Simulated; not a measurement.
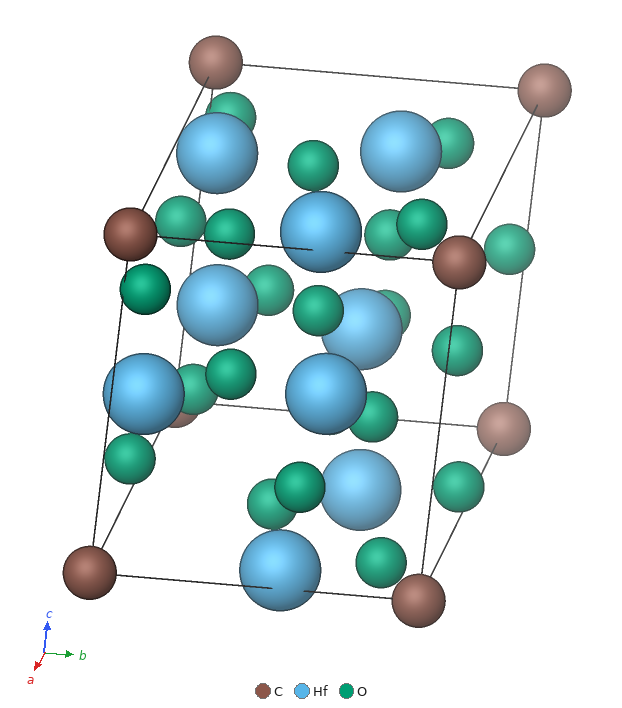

Spheres-only representation of a periodic structure, projected from a general direction. Lines trace the edges of the simulation cell.

Hf7CO16, a = 6.78 Å, b = 7.33 Å, c = 7.33 Å, α = 90.57°, β = 116.24°, γ = 116.24°.

All computed values are from the program, DFT PBE, scalar-relativistic, plane waves, PAW. Settings: plane-wave cutoff 420 eV, a 2×2×2 mesh of k-points, Gaussian smearing of 0.02 eV, no spin polarisation.

Predict the gap.

Answer. An insulator at this level, with a gap of 4.21 eV on the k-mesh (the true edges may lie between mesh points, so the gap can be somewhat smaller).

The structure comes from a structure listed in the Materials Project, repeated into a supercell with a point defect put in. The atoms were relaxed in a fixed cell with DFT PBE, scalar-relativistic, plane waves, PAW.

The PBE relaxation behind this (24 atoms in its input) took 38 s of wall time on 8 threads of Intel Xeon 6975P-C (Granite Rapids), with a peak memory of 1.3 GiB. The host was shared with other jobs. The program was a development build.
